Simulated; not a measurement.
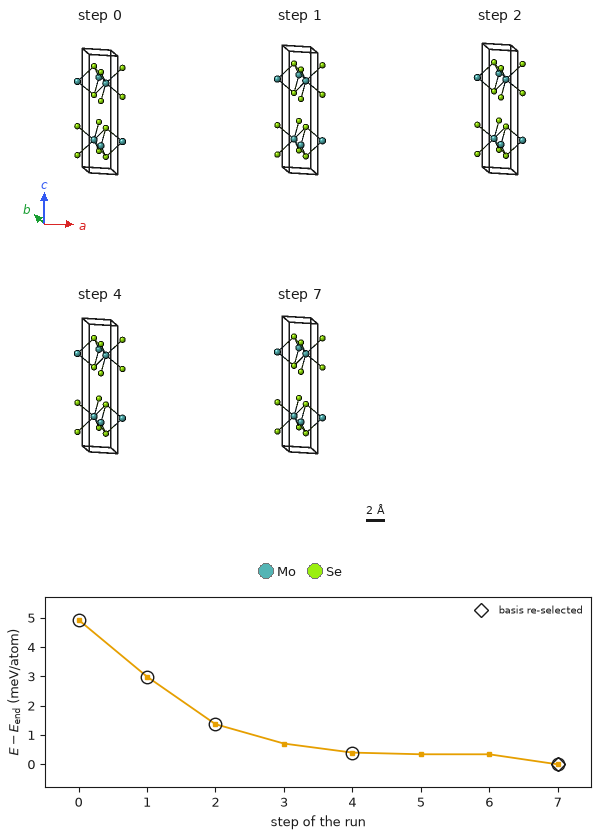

Frames of a relaxation of solid MoSe2 (set up in P6_3/mmc), marked on the history of the run. A ball-and-stick model of the cell of the calculation, seen slightly off an axis.

Computed with DFT PBE, scalar-relativistic, plane waves, PAW. (plane-wave cutoff 420 eV; k-point mesh 12 × 12 × 2; occupations gaussian; smearing width 0.02 eV; no spin polarisation; cell and atoms relaxed; force threshold 0.005 eV/Å; at most 80 steps)

### Describe the path.

After 6 accepted moves (7 points after the start) the energy has fallen by 4.9 meV per atom. The largest force component goes from 0.18 to 0.0012 eV/Å. The pressure goes from 1.22 to 0.01 GPa. At 1 point the geometry stayed and the basis and grid were re-selected for the new cell (energy shift of 0.3 meV per atom at most each time). The largest moves relative to the cell, 0.14 Å, are those of Se atoms. Mo stays in place. The volume changes by +9.4 %, with a = b 3.322 → 3.321 Å (0.0 %), c 13.543 → 14.827 Å (+9.5 %). Some distances before and after: Mo–Se 2.534 → 2.542 Å. The space group stays P6_3/mmc (No. 194). Energy changes below include the shifts from bases selected anew. From step 0 to 1: Se atoms move most (0.02 Å), volume +2.3 %, energy −1.9 meV per atom. From step 1 to 2: Se atoms move most (0.04 Å), volume +2.4 %, energy −1.6 meV per atom. From step 2 to 4: Se atoms move most (0.06 Å), volume +2.8 %, energy −1.0 meV per atom. From step 4 to 7: Se atoms move most (0.03 Å), volume +1.5 %, energy −0.4 meV per atom.

```tsv
step	E − E(0), meV/atom	largest force component, eV/Å	pressure, GPa	volume, Å³/atom	note
0	0.00	0.1781	1.22	21.575	
1	-1.94	0.2087	-0.50	22.069	
2	-3.56	0.0446	-0.39	22.607	
3	-4.22	0.0496	0.21	22.907	
4	-4.53	0.0022	0.02	23.243	
5	-4.59	0.0126	0.06	23.559	
6	-4.59	0.0008	0.00	23.602	
7	-4.93	0.0012	0.01	23.602	same geometry, new basis
```

Limits of the set-up: without a dispersion correction the spacing of layers or molecules that only dispersion holds together is unreliable.

Timing: a run of the PBE cell relaxation behind this (6 atoms in its input) needed 82 s on one thread of AMD EPYC 7R43 (Zen 3), with a peak memory of 0.53 GiB. The command was `dft run input.yaml --threads 1 --pin off --max-ram 2560MiB --backend cpu --events-out ev --progress --plain --runs-dir out`. The host was shared with other jobs. The program was a development build.
